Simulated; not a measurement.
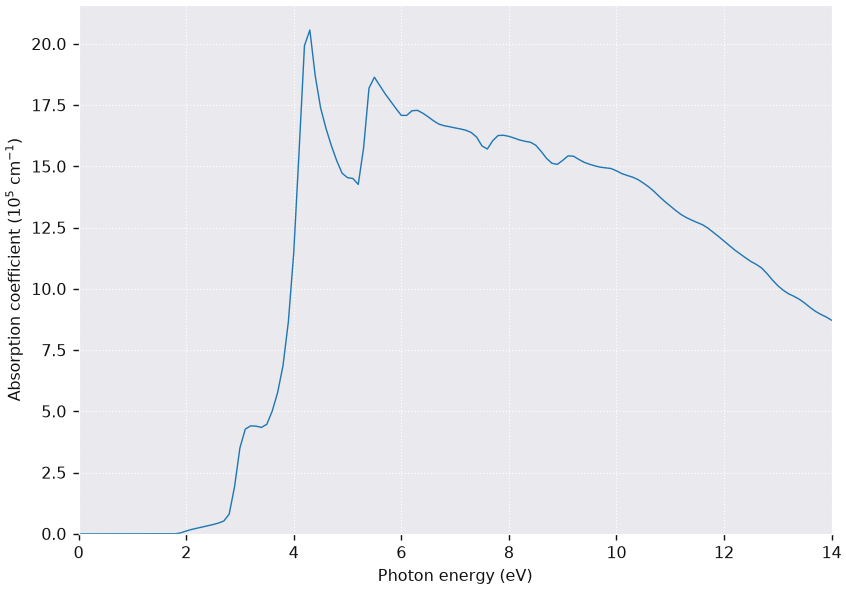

Optical absorption coefficient from interband transitions, 14×14×14 mesh, 0.1 eV broadening.

Structure: AlAs, space group F-43m (No. 216), 2 atoms in the cell.

Method: DFT PBEsol, scalar-relativistic, plane waves, PAW, no spin polarisation, 8×8×8 k mesh, 420 eV cutoff.

Where does absorption set in?

The smallest direct gap is 1.91 eV; the absorption coefficient reaches a twentieth of its peak at about 2.9 eV, so absorption builds up slowly above the gap.

Does it absorb visible light at this level?

It absorbs visible light at this level: direct transitions start within the visible range (semilocal gaps are too small, so the true onset lies higher).

Is the response isotropic?

All three diagonal components agree, so the response is isotropic.

Independent particles: no excitons or local fields.

Time and hardware: the run behind this (2 atoms in its input, 3 SCF iterations) took 32 s of wall time on one thread of AMD EPYC 7R43 (Zen 3), with a peak memory of 0.71 GiB. The host was shared, so the time is rough. The program was a development build.
